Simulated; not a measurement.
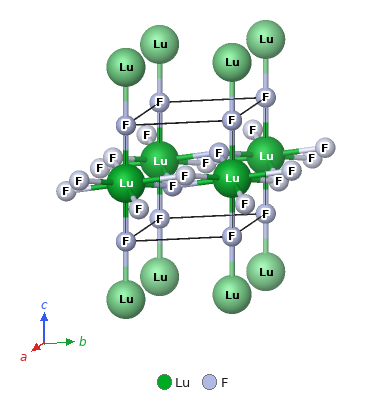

Ball-and-stick drawing of the structure, looking slightly off an axis. The conventional unit cell is outlined; an atom on or near a face, edge or corner is repeated at each equivalent position. The first bonded neighbours in the surrounding cells are also shown, in fainter colours. Cell: a = 3.93 Å, b = 3.93 Å, c = 4.31 Å, α = 90.00°, β = 90.00°, γ = 120.00°.

Starting structure: a structure listed in the Materials Project. Earlier steps of the study may have refined or changed the cell and positions. It was run through an electronic-structure code as a DFT input.

Give a description of the structure.

Answer. The stoichiometry is LuF$_{3}$. Symmetry: P-3m1 (No. 164), primitive hexagonal lattice. Content of the cell: 1 Lu, 3 F (Z = 1). Lu is coordinated by eight F in a distorted cubic arrangement at about 2.2 to 2.3 Å. F takes two kinds of site: 2d with three Lu at about 2.3 Å; 1a with two Lu in a linear arrangement at about 2.2 Å. The bonds build a three-dimensional framework.

Theory: DFT PBE, scalar-relativistic, plane waves, PAW. Numerical settings: a 420 eV plane-wave basis, the zone sampled with 6×6×6 points, Gaussian smearing of 0.02 eV, no spin polarisation.

Metal or not?

Answer. An insulator at this level, with a gap of 6.74 eV, indirect.

What does a Bader analysis give?

Answer. Lu +2.36 e; F -0.79 e.

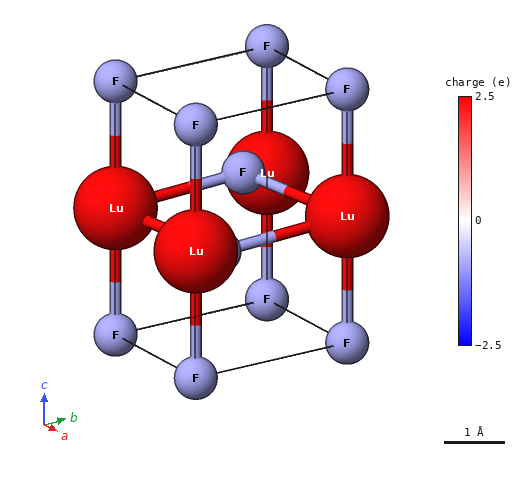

The atoms coloured by those charges. The run's cell of 4 atoms is drawn.

Does this geometry sit at a stationary point of the energy?

Answer. Yes. All forces vanish to within 0.01 eV/Å. The pressure is 0.0 GPa, close to zero.

The PBE single point behind this (4 atoms in its input) took 34 s on one thread of Arm Neoverse V1, with a peak memory of 0.39 GiB. Command: `dft run input.yaml --threads 1 --pin off --max-ram 2560MiB --backend cpu --events-out ev --progress --plain --runs-dir out`. The host was shared, so the time is rough. The program was a development build.
